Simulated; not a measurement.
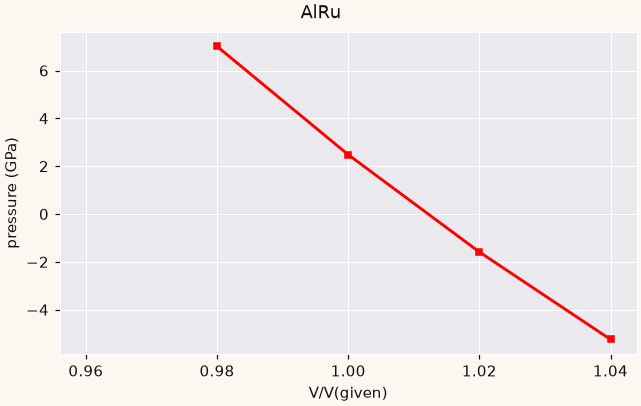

The picture above shows the pressure against V/V(given) for AlRu, space group Pm-3m (No. 221).

Structure:
```
Al Ru
1.0
     2.99160    0.00000    0.00000
     0.00000    2.99160    0.00000
     0.00000    0.00000    2.99160
Al Ru
1 1
Direct
  0.00000 0.00000 0.00000
  0.50000 0.50000 0.50000
```

How it was computed, with an electronic-structure code: periodic Kohn-Sham DFT of a crystal at fixed atoms, scaled to the stated factor times the given cell; pressure positive in compression. Level: PBE.

- method: frozen-core PAW
- relativity: scalar
- k mesh: 12×12×12
- occupations: Fermi–Dirac
- smearing width: 0.05 eV
- wave cutoff: 420 eV
- PAW set: soft_2

V(given) is 13.39 Å³/atom.

The point at V/V(given) 0.96 is left out of the plot. What does the calculation give there?

```tsv
V/V(given)	pressure (GPa)
0.96	12.0
```

Timing: 5 timed runs behind this (inputs of 2 atoms) took 2.9 to 13 s of wall time each (median 3.2 s), on one thread (processor not recorded). The program was a development build.
